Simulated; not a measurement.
System: LiGa.

Space group Fd-3m.

```
Li Ga
1.0
     6.16900    0.00000    0.00000
     0.00000    6.16900    0.00000
     0.00000    0.00000    6.16900
Li Ga
8 8
Direct
  0.00000 0.00000 0.00000
  0.50000 0.50000 0.00000
  0.50000 0.00000 0.50000
  0.00000 0.50000 0.50000
  0.25000 0.25000 0.25000
  0.75000 0.75000 0.25000
  0.75000 0.25000 0.75000
  0.25000 0.75000 0.75000
  0.50000 0.00000 0.00000
  0.00000 0.50000 0.00000
  0.00000 0.00000 0.50000
  0.50000 0.50000 0.50000
  0.75000 0.25000 0.25000
  0.25000 0.75000 0.25000
  0.25000 0.25000 0.75000
  0.75000 0.75000 0.75000
```

All numbers below come from an electronic-structure code, DFT PBE, scalar-relativistic, plane waves, PAW.

### Which states lie at the band edges, or at the Fermi level if it is a metal?

The calculation finds no gap at the Fermi level.
The states at the Fermi level: Ga 4p (45 %), Ga 4s (30 %) and Li 2s (25 %) by Löwdin projection on a minimal orbital set; in space Ga about 90 % and Li about 10 %.

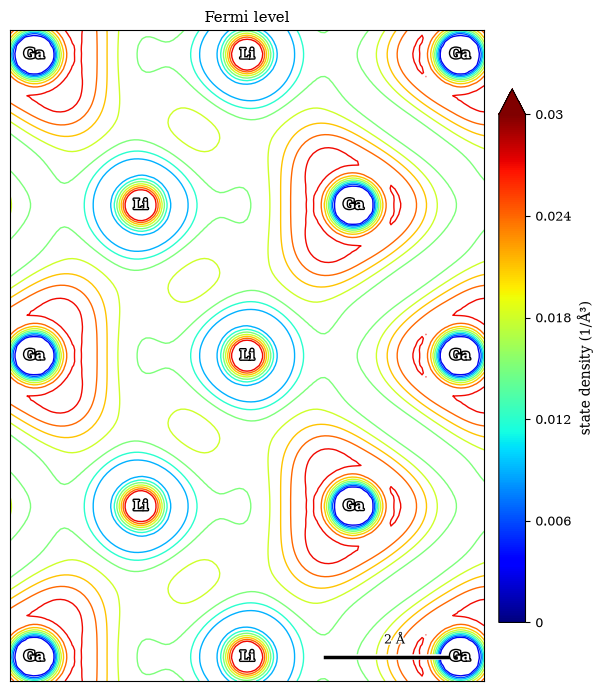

Computed densities of these states (window −0.25 to +0.25 eV about the Fermi level) on the (110) plane of the conventional cell.

The plotted fields are those of the smooth pseudo-waves, so they aren't physical inside the PAW spheres.

The run took 5.8 s on 1 thread of Arm Neoverse N1 (shared host), peak memory 0.34 GiB.
